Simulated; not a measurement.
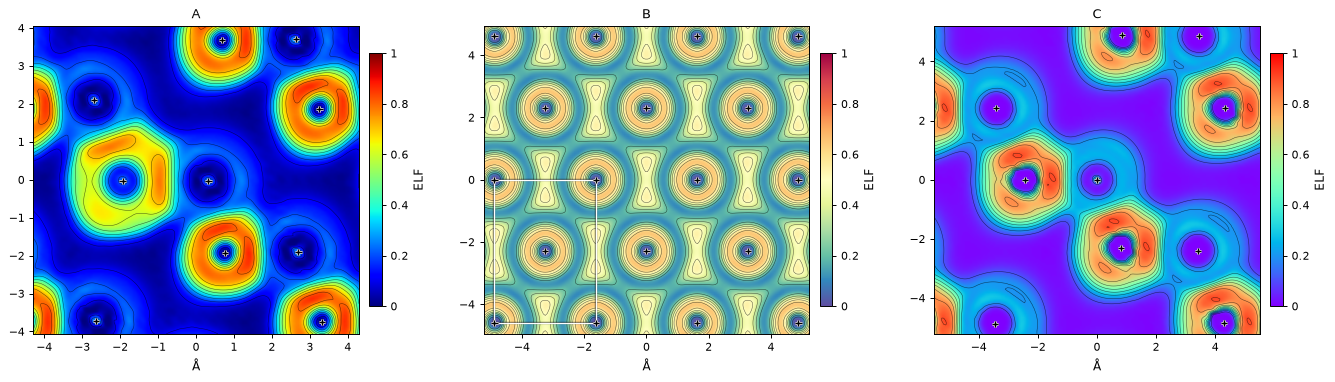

The ELF of 3 systems, each on a plane through atoms (crosses mark nuclei in the plane).

Computed with DFT PBE, scalar-relativistic, plane waves, PAW.

System 1: Ga16AsN15 (cell with a defect), the (010) plane of the calculation cell. 

System 2: In15GaP16 (cell with a defect), the (100) plane of the calculation cell. 

```xyz
32
Lattice="-5.9598 5.9598 5.9598 5.9598 -5.9598 5.9598 5.9598 5.9598 -5.9598" Properties=species:S:1:pos:R:3 pbc="T T T"
Ga    0.0000    0.0000    5.9598
In    5.9656    3.0071    2.9527
In    0.0000    5.9598    0.0000
In   -2.9527    2.9527    5.9656
In    0.0058    2.9527    3.0071
In    3.0071    5.9656    2.9527
In    2.9527    2.9527    5.9539
In    0.0000    0.0000    0.0000
In    2.9527   -0.0058    8.9125
In    5.9539    3.0071   -2.9527
In    5.9598    0.0000    0.0000
In    2.9527   -2.9527    5.9656
In   -0.0058    2.9527    8.9125
In    3.0071    5.9539   -2.9527
In    3.0071    3.0071   -0.0058
In    2.9527    0.0058    3.0071
P     1.4072   -1.4072    4.5526
P     7.4635    1.4827    1.5037
P     7.4425   -1.5037    4.4561
P    -1.4072    1.4072    4.5526
P     1.5037    1.5037    1.4827
P     4.5526    4.5526    1.4072
P     4.4771    1.5037    4.4561
P    -4.4561    4.4561    4.4771
P    -1.4827    4.4561    1.5037
P     1.4827    7.4635    1.5037
P     1.5037    4.4771    4.4561
P     4.4561   -4.4561    4.4771
P     1.4072    1.4072    7.3670
P     4.4561    4.4561    7.4425
P    -1.5037    7.4425    4.4561
P     4.4561   -1.4827    1.5037
```

System 3: Ti, the (110) plane of the conventional cell. Space group Im-3m; computed without spin polarisation.

```
Ti
1.0
     3.25551    0.00000    0.00000
     0.00000    3.25551    0.00000
     0.00000    0.00000    3.25551
Ti
2
Direct
  0.00000 0.00000 0.00000
  0.50000 0.50000 0.50000
```

Q: Match each panel to its system.

A: Panel A is system 1, Ga16AsN15: the plane holds Ga, As and N. Ga–N (1.94 Å): the ELF peaks at about 0.85 in the valence shell of N, 0.6 Å from its nucleus, and is about 0.50 at the midpoint. Panel B is system 3, Ti: the plane holds Ti. Ti–Ti (2.82 Å): the ELF is about 0.15 at the midpoint; no localised pair shows between them. Panel C is system 2, In15GaP16: the plane holds Ga, In and P. Ga–P (2.44 Å): the ELF peaks at about 0.90 between the atoms; a covalent bond.

Wall times: PBE cell relaxation, 6.7 s on 2 threads; PBE relaxation (2 runs, 32 atoms), 66 to 68 s each on 4 threads. They ran on Arm Neoverse V1 or Arm Neoverse V2. Launch command of the longest: `dft run input.yaml --threads 4 --pin off --max-ram 6144MiB --backend cpu --events-out ev --progress --plain --runs-dir out`. Each time covers all that its run computed. The hosts were shared, so the times are rough. The program was a development build.
